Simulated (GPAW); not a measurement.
# SiC (P6_3mc) in GPAW: convergence with empty bands an atom in the response

Aim: find how far empty bands an atom in the response must go before the results for SiC settle, at PBE. This setting moves, with any that are tied to it; all else stays.

All numbers are computed with GPAW 26.7.0; they aren't measurements. Logs are shortened: lines on timing, memory, paths and dates and some standing lists are left out, and cuts for length are marked. The log counts tension as positive stress, the text compression.

## (1) The crystal as given

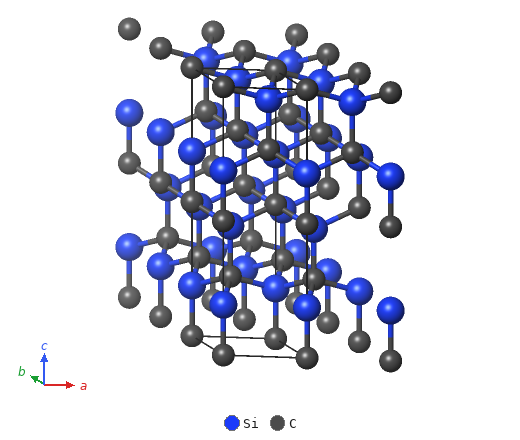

The structure, seen slightly off an axis (silicon blue, carbon dark grey).

The cell is a database's computed one.

## (2) With empty bands an atom in the response 2

Contents of run.py:

```python
import numpy as np
from ase.dft.bandgap import bandgap
from ase.io import read, write
from gpaw import GPAW, PW
from gpaw.response.df import DielectricFunction

atoms = read('SiC.cif')

calc = GPAW(mode=PW(550),
            xc='PBE',
            kpts={'size': (8, 8, 2), 'gamma': True},
            occupations={'name': 'fermi-dirac', 'width': 0.001},
            nbands=32,
            convergence={'density': 1e-06},
            maxiter=150,
            txt='gpaw.txt')
atoms.calc = calc
energy = atoms.get_potential_energy()
calc.write('gs.gpw')
write('result.traj', atoms)
print(f'Energy: {energy:.6f} eV')
print('Fermi level:', round(calc.get_fermi_level(), 4), 'eV')
print(f'Gap: {bandgap(calc)[0]:.4f} eV, direct: {bandgap(calc, direct=True)[0]:.4f} eV')

for size in [(8, 8, 2)]:
    name = 'x'.join(str(n) for n in size)
    dense = calc.fixed_density(kpts={'size': size, 'gamma': True},
                               nbands=38, convergence={'bands': 32, 'eigenstates': 1e-7},
                               update_fermi_level=True, txt=f'dense-{name}.txt')
    dense.write(f'{name}.gpw', mode='all')
    df = DielectricFunction(f'{name}.gpw', frequencies=np.array([0.0]), hilbert=False, eta=0.001,
                            ecut=80, nbands=32, intraband=False, txt=f'df-{name}.txt')
    for xc in ['RPA']:
        for direction in ['x', 'y', 'z', [0, 1, 1], [1, 0, 1], [1, 1, 0]]:
            e0, e = df.get_macroscopic_dielectric_constant(xc=xc, direction=direction)
            print(f'{name} {xc} {direction}: {e0:.4f} without, {e:.4f} with local fields')
```

Contents of SiC.cif:

```cif
data_SiC
_cell_length_a 3.07569415
_cell_length_b 3.07569415
_cell_length_c 10.07064648
_cell_angle_alpha 90.00000000
_cell_angle_beta 90.00000000
_cell_angle_gamma 120.00000000
_space_group_name_H-M_alt 'P6_3mc'
_space_group_name_Hall 'P 6c -2c'
_space_group_IT_number 186
loop_
_space_group_symop_operation_xyz
'x,y,z'
'x-y,x,z+1/2'
'-y,x-y,z'
'-x,-y,z+1/2'
'-x+y,-x,z'
'y,-x+y,z+1/2'
'y,x,z+1/2'
'x,x-y,z'
'x-y,-y,z+1/2'
'-y,-x,z'
'-x,-x+y,z+1/2'
'-x+y,y,z'
loop_
_atom_site_label
_atom_site_type_symbol
_atom_site_symmetry_multiplicity
_atom_site_Wyckoff_symbol
_atom_site_fract_x
_atom_site_fract_y
_atom_site_fract_z
_atom_site_occupancy
Si1 Si 2 a 0.0000000000 0.0000000000 0.1878943800 1
Si2 Si 2 b 0.3333333333 0.6666666667 0.4378419800 1
C1 C 2 a 0.0000000000 0.0000000000 0.0004600500 1
C2 C 2 b 0.3333333333 0.6666666667 0.2498025900 1
```

Potentials or basis: GPAW PAW data sets (gpaw-data 1.2.1), pw.

Command:

```console
$ OMP_NUM_THREADS=1 python run.py
```

Wall time 94 s (1 thread of Arm Neoverse V1, shared host); peak memory 0.36 GiB.

What came out:

| Item | Value |
| --- | --- |
| Free energy | -59.8772 eV |
| Band gap on the k mesh | 2.22 eV, indirect (least direct gap 3.34 eV) |
| Electronic dielectric tensor (diagonal) | 6.64, 6.64, 6.83 |

## (3) With empty bands an atom in the response 3

Edit run.py of step 2 so:

```diff
@@ -27,3 +27,3 @@
     dense = calc.fixed_density(kpts={'size': size, 'gamma': True},
-                               nbands=38, convergence={'bands': 32, 'eigenstates': 1e-7},
+                               nbands=46, convergence={'bands': 40, 'eigenstates': 1e-7},
                                update_fermi_level=True, txt=f'dense-{name}.txt')
@@ -31,3 +31,3 @@
     df = DielectricFunction(f'{name}.gpw', frequencies=np.array([0.0]), hilbert=False, eta=0.001,
-                            ecut=80, nbands=32, intraband=False, txt=f'df-{name}.txt')
+                            ecut=80, nbands=40, intraband=False, txt=f'df-{name}.txt')
     for xc in ['RPA']:
```

SiC.cif is that of step 2.

Potentials or basis: GPAW PAW data sets (gpaw-data 1.2.1), pw.

Command:

```console
$ OMP_NUM_THREADS=1 python run.py
```

Wall time 1.8 min (1 thread of Arm Neoverse V1, shared host); peak memory 0.37 GiB.

What came out:

* Free energy: -59.8772 eV
* Band gap on the k mesh: 2.22 eV, indirect (least direct gap 3.34 eV)
* Electronic dielectric tensor (diagonal): 6.72, 6.72, 6.92

## (4) With empty bands an atom in the response 5

Edit run.py of step 3 so:

```diff
@@ -27,3 +27,3 @@
     dense = calc.fixed_density(kpts={'size': size, 'gamma': True},
-                               nbands=46, convergence={'bands': 40, 'eigenstates': 1e-7},
+                               nbands=62, convergence={'bands': 56, 'eigenstates': 1e-7},
                                update_fermi_level=True, txt=f'dense-{name}.txt')
@@ -31,3 +31,3 @@
     df = DielectricFunction(f'{name}.gpw', frequencies=np.array([0.0]), hilbert=False, eta=0.001,
-                            ecut=80, nbands=40, intraband=False, txt=f'df-{name}.txt')
+                            ecut=80, nbands=56, intraband=False, txt=f'df-{name}.txt')
     for xc in ['RPA']:
```

SiC.cif is that of step 3.

Command:

```console
$ OMP_NUM_THREADS=1 python run.py
```

It took 2.3 min on 1 thread of Arm Neoverse V1, shared host; peak memory 0.39 GiB.

Results:

| Quantity | Value |
| --- | --- |
| Free energy | -59.8772 eV |
| Band gap on the k mesh | 2.22 eV, indirect (least direct gap 3.34 eV) |
| Electronic dielectric tensor (diagonal) | 6.74, 6.74, 6.93 |

## (5) With empty bands an atom in the response 8

Edit run.py of step 4 so:

```diff
@@ -27,3 +27,3 @@
     dense = calc.fixed_density(kpts={'size': size, 'gamma': True},
-                               nbands=62, convergence={'bands': 56, 'eigenstates': 1e-7},
+                               nbands=86, convergence={'bands': 80, 'eigenstates': 1e-7},
                                update_fermi_level=True, txt=f'dense-{name}.txt')
@@ -31,3 +31,3 @@
     df = DielectricFunction(f'{name}.gpw', frequencies=np.array([0.0]), hilbert=False, eta=0.001,
-                            ecut=80, nbands=56, intraband=False, txt=f'df-{name}.txt')
+                            ecut=80, nbands=80, intraband=False, txt=f'df-{name}.txt')
     for xc in ['RPA']:
```

SiC.cif is that of step 4.

Command:

```console
$ OMP_NUM_THREADS=1 python run.py
```

Run time: 3.4 min. Hardware: 1 thread of Arm Neoverse V1, shared host; peak memory 0.42 GiB.

Results (log left out):

| Item | Value |
| --- | --- |
| Free energy | -59.8772 eV |
| Band gap on the k mesh | 2.22 eV, indirect (least direct gap 3.34 eV) |
| Electronic dielectric tensor (diagonal) | 6.75, 6.75, 6.94 |

## (6) With empty bands an atom in the response 12

Edit run.py of step 5 so:

```diff
@@ -27,3 +27,3 @@
     dense = calc.fixed_density(kpts={'size': size, 'gamma': True},
-                               nbands=86, convergence={'bands': 80, 'eigenstates': 1e-7},
+                               nbands=118, convergence={'bands': 112, 'eigenstates': 1e-7},
                                update_fermi_level=True, txt=f'dense-{name}.txt')
@@ -31,3 +31,3 @@
     df = DielectricFunction(f'{name}.gpw', frequencies=np.array([0.0]), hilbert=False, eta=0.001,
-                            ecut=80, nbands=80, intraband=False, txt=f'df-{name}.txt')
+                            ecut=80, nbands=112, intraband=False, txt=f'df-{name}.txt')
     for xc in ['RPA']:
```

SiC.cif is that of step 5.

Potentials or basis: GPAW PAW data sets (gpaw-data 1.2.1), pw.

Command:

```console
$ OMP_NUM_THREADS=1 python run.py
```

Wall time 7.4 min (1 thread of Arm Neoverse V1, shared host); peak memory 0.46 GiB.

It converged, with:

- Free energy: -59.8772 eV
- Band gap on the k mesh: 2.22 eV, indirect (least direct gap 3.34 eV)
- Electronic dielectric tensor (diagonal): 6.75, 6.75, 6.95

## (7) With empty bands an atom in the response 18

Edit run.py of step 6 so:

```diff
@@ -27,3 +27,3 @@
     dense = calc.fixed_density(kpts={'size': size, 'gamma': True},
-                               nbands=118, convergence={'bands': 112, 'eigenstates': 1e-7},
+                               nbands=166, convergence={'bands': 160, 'eigenstates': 1e-7},
                                update_fermi_level=True, txt=f'dense-{name}.txt')
@@ -31,3 +31,3 @@
     df = DielectricFunction(f'{name}.gpw', frequencies=np.array([0.0]), hilbert=False, eta=0.001,
-                            ecut=80, nbands=112, intraband=False, txt=f'df-{name}.txt')
+                            ecut=80, nbands=160, intraband=False, txt=f'df-{name}.txt')
     for xc in ['RPA']:
```

SiC.cif is that of step 6.

Command:

```console
$ OMP_NUM_THREADS=1 python run.py
```

It took 16 min on 1 thread of Arm Neoverse V1, shared host; peak memory 0.52 GiB.

It converged, with:

* Free energy: -59.8772 eV
* Band gap on the k mesh: 2.22 eV, indirect (least direct gap 3.34 eV)
* Electronic dielectric tensor (diagonal): 6.75, 6.75, 6.95

## (8) With empty bands an atom in the response 26

Edit run.py of step 7 so:

```diff
@@ -27,3 +27,3 @@
     dense = calc.fixed_density(kpts={'size': size, 'gamma': True},
-                               nbands=166, convergence={'bands': 160, 'eigenstates': 1e-7},
+                               nbands=230, convergence={'bands': 224, 'eigenstates': 1e-7},
                                update_fermi_level=True, txt=f'dense-{name}.txt')
@@ -31,3 +31,3 @@
     df = DielectricFunction(f'{name}.gpw', frequencies=np.array([0.0]), hilbert=False, eta=0.001,
-                            ecut=80, nbands=160, intraband=False, txt=f'df-{name}.txt')
+                            ecut=80, nbands=224, intraband=False, txt=f'df-{name}.txt')
     for xc in ['RPA']:
```

SiC.cif is that of step 7.

Potentials or basis: GPAW PAW data sets (gpaw-data 1.2.1), pw.

Command:

```console
$ OMP_NUM_THREADS=1 python run.py
```

gpaw.txt:

```text
__  _  _
 | _ |_)|_||  |
 |__||  | ||/\| - 26.7.0

Input parameters:
  mode=PW(ecut=550.0),
  convergence={'density': 1e-06},
  kpts=MonkhorstPack(size=(8, 8, 2), gamma=True),
  maxiter=150,
  nbands=32,
  occupations=Occupations(name='fermi-dirac', width=0.001),
  xc=XC(name='PBE')

Diagonalizing LCAO Hamiltonian
Converting LCAO to pw mode

            Si

            C
       Si
[... 6 lines left out ...]
       Si

       C

Atoms  # Å, Bohr magnetons
|   | symbol |         x |        y |        z |    initial magnetic moments |
|---|--------|-----------|----------|----------|-----------------------------|
| 0 |     Si |  0.000000 | 0.000000 | 1.892218 | ( 0.0000,  0.0000,  0.0000) |
| 1 |     Si |  0.000000 | 0.000000 | 6.927541 | ( 0.0000,  0.0000,  0.0000) |
| 2 |     Si | -0.000000 | 1.775753 | 4.409352 | ( 0.0000,  0.0000,  0.0000) |
| 3 |     Si |  1.537847 | 0.887876 | 9.444675 | ( 0.0000,  0.0000,  0.0000) |
| 4 |      C |  0.000000 | 0.000000 | 0.004633 | ( 0.0000,  0.0000,  0.0000) |
| 5 |      C |  0.000000 | 0.000000 | 5.039956 | ( 0.0000,  0.0000,  0.0000) |
| 6 |      C | -0.000000 | 1.775753 | 2.515674 | ( 0.0000,  0.0000,  0.0000) |
| 7 |      C |  1.537847 | 0.887876 | 7.550997 | ( 0.0000,  0.0000,  0.0000) |

Unit cell  # Å
| periodic |         x |        y |         z |   lengths |     angles |
|----------|-----------|----------|-----------|-----------|------------|
|      yes |  3.075694 | 0.000000 |  0.000000 |  3.075694 |  90.000000 |
|      yes | -1.537847 | 2.663629 |  0.000000 |  3.075694 |  90.000000 |
|      yes |  0.000000 | 0.000000 | 10.070646 | 10.070646 | 120.000000 |

Number of symmetries: 6
Symmetry operations  # r_c * U_cc + t_c -> r_c
|   | kind |            matrix            |
|---|------|------------------------------|
| 0 |  σ   |  1, 1, 0,  0,-1, 0,  0, 0, 1 |
| 1 |  E   |  1, 0, 0,  0, 1, 0,  0, 0, 1 |
| 2 |  C3  |  0, 1, 0, -1,-1, 0,  0, 0, 1 |
| 3 |  σ   |  0,-1, 0, -1, 0, 0,  0, 0, 1 |
| 4 |  σ   | -1, 0, 0,  1, 1, 0,  0, 0, 1 |
| 5 |  C3  | -1,-1, 0,  1, 0, 0,  0, 0, 1 |

BZ-sampling:
  Number of BZ points: 128
  Number of IBZ points: 20

[... 88 lines left out ...]

    Using partial waves for C as LCAO basis

Reference energy: -35655.889463  # eV

eigensolver:
  PPCG
  Converge bands: occupied
  niter=2

density mixing:
  MSR1-Mixer
  Pratt-step length: 0.05
  Maximum mixing coefficient: 0.75
  Old densities: 10
  SVD Regularization: 0.005
  Good broyden scale: 1.0
  Trust region scale: 1.0
  Backstep threshold: 4.0
  History deletion threshold: 6.0
  Fourier metric: weight=20.0, sigma=0.015

occupation numbers:
  Fermi-Dirac:
    width: 0.0010  # eV

poisson solver:
  ecut: 4400.0  # eV

xc functional:
  name: PBE with 2 nearest neighbor stencil

convergence criteria:
- Maximum integral of absolute [dens]ity change: 1e-06 electrons / valence electron
- Maximum [total energy] change in last 3 cyles: 0.0005 eV / valence electron
- Maximum integral of absolute [eigenst]ate change: 4e-08 eV^2 / valence electron
maximum number of iterations: 150

SCF iterations
|iter     | |      energy | eigst |  dens |
|---------|-|-------------|-------|-------|
|iter:   1| |  -66.371345 | -0.15 |       |
|iter:   2| |  -64.867369 | -2.17 | -0.56 |
|iter:   3| |  -59.840228 | -0.82 | -0.61 |
|iter:   4| |  -59.863608 | -2.78 | -1.32 |
|iter:   5| |  -59.876937 | -3.43 | -1.69 |
|iter:   6| |  -59.877211c| -5.35 | -2.67 |
|iter:   7| |  -59.877229c| -6.38 | -3.28 |
|iter:   8| |  -59.877228c| -7.51c| -4.02 |
|iter:   9| |  -59.877229c| -8.70c| -4.34 |
|iter:  10| |  -59.877229c| -8.77c| -5.28 |
|iter:  11| |  -59.877229c| -9.42c| -5.55 |
|iter:  12| |  -59.877229c|-10.09c| -6.00c|

Converged in 12 steps
Energy contributions relative to reference atoms: (reference = -35655.889463)

Energy contributions:
  Kinetic:          66.094986
  Coulomb:         -55.475688
  Zero:             -0.086120
  External:          0.000000
  Xc:              -70.410406
  Entropy:          -0.000000
  Spinorbit:         0.000000
  ----------------------------
  Free energy:     -59.877229
  Extrapolated:    -59.877229

dipole moment: (-12.723738, -22.038161, -11.658647)  # |e|*Ang

Fermi level: 9.812
Eigenvalues  # (at kpt = [0.000, 0.000, 0.000])
| band index |      eig [eV] | occ [0-2] |
|------------|---------------|-----------|
|          0 |        -7.163 |     2.000 |
|        ... |               |           |
|          8 |         7.165 |     2.000 |
|          9 |         7.626 |     2.000 |
|         10 |         7.626 |     2.000 |
|         11 |         7.770 |     2.000 |
|         12 |         7.770 |     2.000 |
|         13 |         8.301 |     2.000 |
[... 8 lines left out ...]
|         22 |        15.357 |     0.000 |
|         23 |        15.357 |     0.000 |
|        ... |               |           |
|         31 |        19.202 |     0.000 |

Gap: 2.219 eV
Transition (v -> c):
  (s=0, k=0, n=15, [0.00, 0.00, 0.00]) -> (s=0, k=18, n=16, [0.50, 0.50, 0.00])
Direct/indirect transitions are different
Direct gap: 3.344 eV
Transition at: (s=0, k=18, n=15, [0.50, 0.50, 0.00])
# Writing to gs.gpw (mode='')
```

stdout:

```text
<dir> RuntimeWarning: invalid value encountered in power
  diag_scale_b = xp.diag(S_bb)[block:]**(-0.25)
Energy: -59.877229 eV
Fermi level: 9.812 eV
Gap: 2.2191 eV, direct: 3.3441 eV
8x8x2 RPA x: 7.2513 without, 6.7551 with local fields
8x8x2 RPA y: 7.2513 without, 6.7551 with local fields
8x8x2 RPA z: 7.4708 without, 6.9494 with local fields
8x8x2 RPA [0, 1, 1]: 7.3611 without, 6.8522 with local fields
8x8x2 RPA [1, 0, 1]: 7.3611 without, 6.8522 with local fields
8x8x2 RPA [1, 1, 0]: 7.2513 without, 6.7551 with local fields
```

It took 29 min on 1 thread of Arm Neoverse V1, shared host; peak memory 0.61 GiB.

What came out:

```
Free energy                             : -59.8772 eV
Band gap on the k mesh                  : 2.22 eV, indirect (least direct gap 3.34 eV)
Electronic dielectric tensor (diagonal) : 6.76, 6.76, 6.95
```

## (9) Summary

| empty bands an atom in the response | dielectric constant | SCF cycles | CPU time (s) | peak memory (GiB) |
| --- | --- | --- | --- | --- |
| 2 | 6.702 | 12 | 94 | 0.36 |
| 3 | 6.788 | 12 | 110 | 0.37 |
| 5 | 6.805 | 12 | 140 | 0.39 |
| 8 | 6.812 | 12 | 210 | 0.42 |
| 12 | 6.816 | 12 | 440 | 0.46 |
| 18 | 6.819 | 12 | 940 | 0.52 |
| 26 | 6.820 | 12 | 1700 | 0.61 |

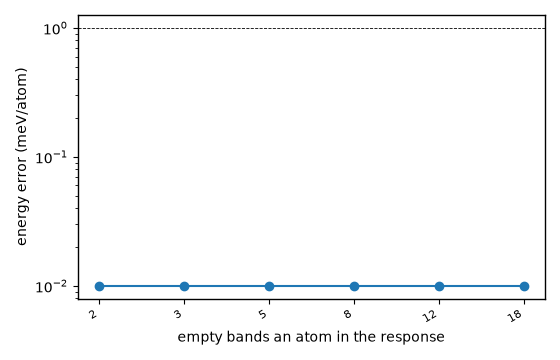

Size of the energy error against the tightest run, which is left out; errors under 0.01 meV/atom are drawn at 0.01, and the dashed line marks 1 meV/atom.

Against the tightest run, the dielectric constant stays within 0.05 from 3 on. The tightest run that finished is the yardstick and may itself not be fully converged.

Caveats: the long-wavelength limit can be off by a per cent or two.
